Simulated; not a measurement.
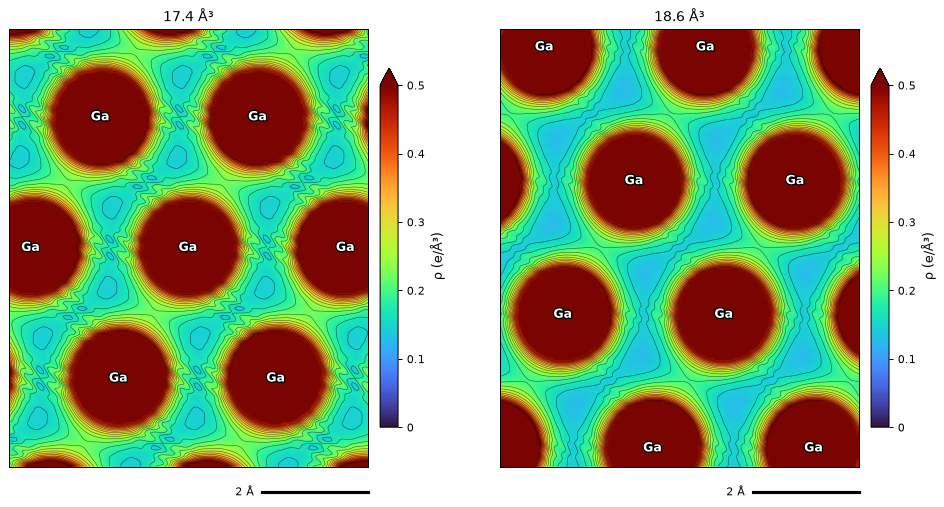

Ga. The valence electron density of cells scaled evenly to different volumes (given per atom above each panel), on the (010) plane of each (indices in the axes of the cell below), at one length scale and on one colour scale.

Computed without spin polarisation.

These are results of DFT, LDA, PAW with the program's default frozen-core files, scalar-relativistic, not measurements.

In a PAW calculation such maps are meaningful between the atoms, not at the nuclei.

The largest cell:

```yaml
crystal:
  lattice:
    - [-1.43154, 1.43154, 2.27272]
    - [1.43154, -1.43154, 2.27272]
    - [1.43154, 1.43154, -2.27272]
  atoms:
    - { symbol: Ga, position: [0.00000, 0.00000, 0.00000] }
```

| volume (Å³/atom) | Ga–Ga contact in the plane (Å) | ρ at its midpoint (e/Å³) | pressure (GPa) | 
| --- | --- | --- | --- |
| 17.40 | 2.799 | 0.222 | −1.1 | 
| 17.75 | 2.817 | ? | ? | 
| 18.63 | 2.863 | 0.199 | −4.6 | 

> What values belong in the row with question marks?

Over the known rows ln ρ falls by 1.71 per Å of Ga–Ga distance (the line through the two), which gives 0.215 e/Å³ at 2.817 Å; the calculation gives 0.215 e/Å³. For the pressure, a straight line in volume between the neighbouring rows gives −2.1 GPa; the calculation gives −2.2.

Time and hardware: 3 timed runs behind this needed 22 to 26 s of wall time each, on one thread of Arm Neoverse N1. Launch command: `dft run input.yaml --threads 1 --pin off --max-ram 3072MiB --backend cpu --events-out ev --progress --plain --runs-dir out`. The hosts were shared, and the program was a development build.
